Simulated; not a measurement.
System: Be2B.

The calculation's input:

```
crystal:
  lattice:
    - [0.0, 2.2845119767, 2.2845119767]
    - [2.2845119767, 0.0, 2.2845119767]
    - [2.2845119767, 2.2845119767, 0.0]
  atoms:
    - { symbol: Be, position: [0.25, 0.25, 0.25] }
    - { symbol: Be, position: [0.75, 0.75, 0.75] }
    - { symbol: B, position: [0.0, 0.0, 0.0] }
basis:
  ecutwfc: 420
kpoints:
  mp_grid: { grid: [10, 10, 10] }
  band_path:
    path:
      - [[0.0, 0.0, 0.0], [0.5, 0.0, 0.5], [0.625, 0.25, 0.625]]
      - [[0.375, 0.375, 0.75], [0.0, 0.0, 0.0], [0.5, 0.5, 0.5], [0.5, 0.25, 0.75], [0.5, 0.0, 0.5]]
    npoints: 4
hamiltonian:
  xc: hse06
scf:
  occupations: { method: gaussian, width: 0.1 }
output:
  forces: true
  stress: true
  eigenvalues: true
  populations: true
  dos: { projected: true, de: 0.02 }
  bader: false
  write_density: true
  write_potential: true
  elf: true
  volumetric_format: npy
```

Command:

```sh
dft run input.yaml --threads 2 --pin off --max-ram 5120MiB --backend cpu --events-out ev --progress --plain --runs-dir out
```

Below, planes, directions and counts refer to the conventional cell (a = 4.57 Å, b = 4.57 Å, c = 4.57 Å, α = 90.00°, β = 90.00°, γ = 90.00°).

Space group Fm-3m; computed without spin polarisation.

Computed with DFT HSE06, scalar-relativistic, plane waves, PAW.

> What will maps of the valence pseudo-density and electron localisation function show?

Be–B (1.98 Å): ρ is about 0.46 e/Å³ halfway; the ELF peaks at about 0.80 in the valence shell of B, 0.9 Å from its nucleus, and is about 0.80 at the midpoint.

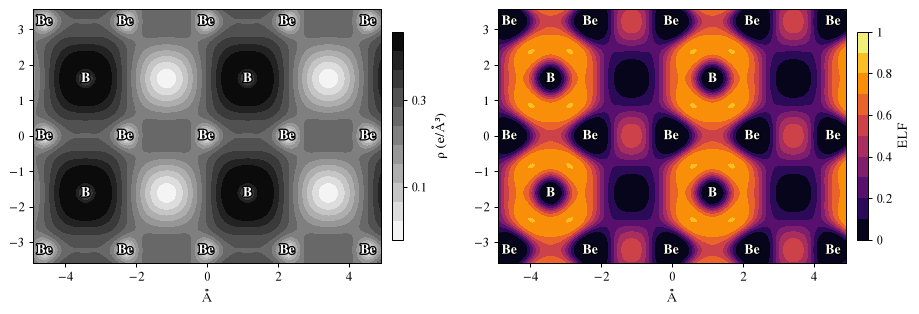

Computed valence pseudo-density and electron localisation function on the (101) plane of the conventional cell, in this order. 

In a PAW calculation such maps are meaningful between the atoms, not at the nuclei.

Cost: the HSE06 single point behind this (3 atoms in its input) took 4 min (wall time) on 2 threads of Arm Neoverse V1, with a peak memory of 1.8 GiB. The host was shared, and the program was a development build.
